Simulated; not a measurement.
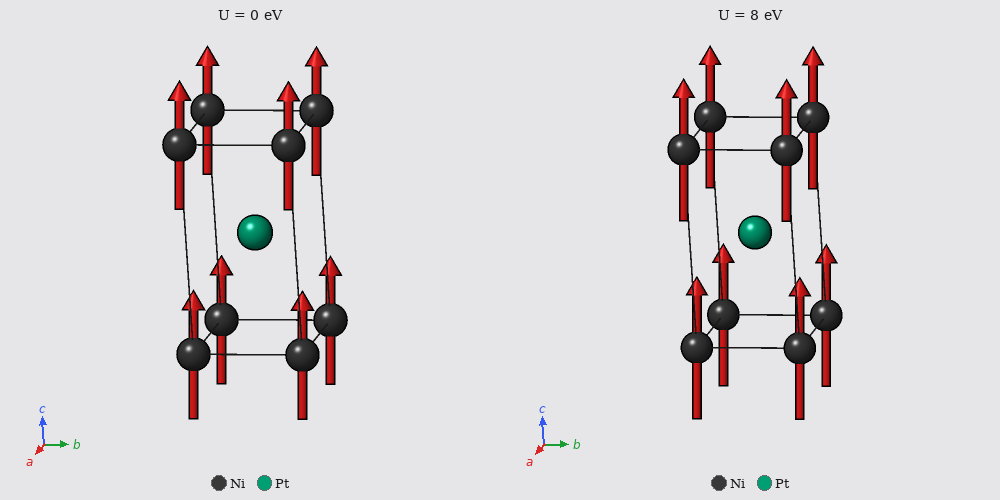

NiPt, space group R-3m (No. 166), a = 2.707 Å, b = 2.707 Å, c = 12.689 Å, α = 90.00°, β = 90.00°, γ = 120.00°. The run's cell of 2 atoms at the smallest and the largest U, with site moments above 0.25 μB as arrows (red up, blue down). The cell is a structure listed in the Materials Project. It needn't be the stable form of this composition.

One fixed geometry was run with a growing Hubbard U on Ni d and Pt d. Alike in all runs: unnamed code; functional PBEsol; potentials all-electron LAPW, scalar-relativistic; cutoff 289 eV; basis error allowed 0.001 eV/atom; k mesh 11 × 11 × 11 on the run's cell of 2 atoms; occupations fermi-dirac, width 0.05 eV; collinear spin, ferromagnetic start; no spin-orbit coupling.

| U (eV) | gap (eV) | mean size of the moment on Ni (μB) | pressure (GPa) |
| --- | --- | --- | --- |
| 0 | metal | 0.82 | -7.2 |
| 2 | metal | 0.94 | -4.2 |
| 4 | metal | 1.07 | -0.2 |
| 6 | ? | ? | ? |
| 8 | metal | 1.33 | 8.9 |

What would you expect at U = 6 eV?

Answer. At U = 6 eV the run gave no gap, 1.18 μB on Ni and a pressure of 3.9 GPa. A straight line between the neighbouring rows gives 1.20 μB, which is close.

Total energies at different U can't be compared. Each run keeps the state that it reached from its start, which need not be the lowest.

Caveat: U is the effective U less J, on atomic orbitals that reach past the spheres; a Hubbard U is seldom apt in metals and their alloys, so what it brings about there may be an artefact.

Time and hardware: 5 timed runs behind this (inputs of 2 atoms) took 78 s to 4 min of wall time each (median 2.6 min), on 2 threads of Arm Neoverse V1. Launch command: `dft run input.yaml --threads 2 --pin off --max-ram 6144MiB --backend cpu --events-out ev --progress --plain --runs-dir out`. The hosts were shared, so the times are rough. The program was a development build.
